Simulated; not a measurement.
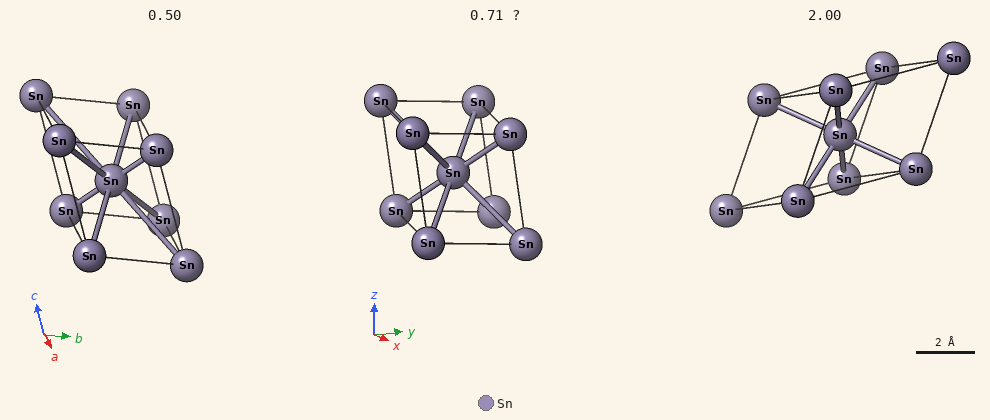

Energy scan for a crystal of Sn (Im-3m), in which the ratio of the cell's length along [111] to its lengths across, counted as 1 for the reference, is changed at fixed volume (a trigonal path), with the atoms kept at their fractional coordinates. x, y and z are the Cartesian axes of the input. The picture is a ball-and-stick view of the conventional cell (2 times the calculation's cell), seen slightly off an axis. Lengths and directions refer to the drawn axes.

Computed with DFT PBEsol, scalar-relativistic, plane waves, PAW. Settings: plane-wave cutoff 420 eV; k-point mesh 20 × 20 × 20; occupations gaussian; smearing width 0.15 eV; no spin polarisation. Energies (free energies at the smearing named) are counted from the cell as listed in its source, which wasn't relaxed.

| axial ratio over its reference value | energy change (meV/atom) |
| --- | --- |
| 0.50 | 4307 |
| 0.60 | 1700 |
| 0.71 | ? |
| 0.85 | 78 |
| 0.93 | 11 |
| 1.00 | 0 |
| 1.08 | 10 |
| 1.20 | 39 |
| 1.41 | 73 |
| 1.70 | 29 |
| 2.00 | 9 |

> One row is withheld. What is its energy?

A straight line between the two neighbours gives 986 meV/atom. A cubic through the four nearest rows (0.50, 0.60, 0.85, 0.93) gives, with Lagrange weights, (−0.2251)(4307) + (0.7840)(1700) + (0.7260)(78) + (−0.2849)(11) = 417 meV/atom. The calculation gives 528 meV/atom, so the cubic is 111 meV/atom too low and the straight line 458 meV/atom too high, as the curve bends upwards here.

The whole profile:

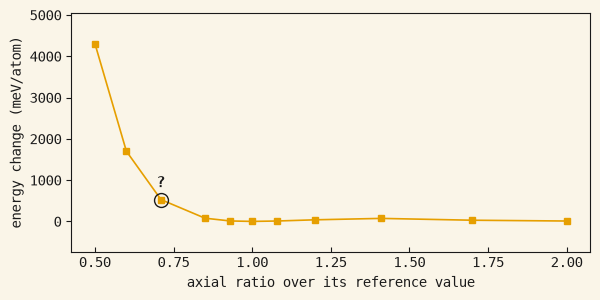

Timing: 11 of the runs behind this (PBEsol single point) took 5 to 22 s of wall time each (median 13 s), on one thread of Arm Neoverse V1. Launch command: `dft run input.yaml --threads 1 --pin off --max-ram 2560MiB --backend cpu --events-out ev --progress --plain --runs-dir out`. The hosts were shared with other jobs. The program was a development build.
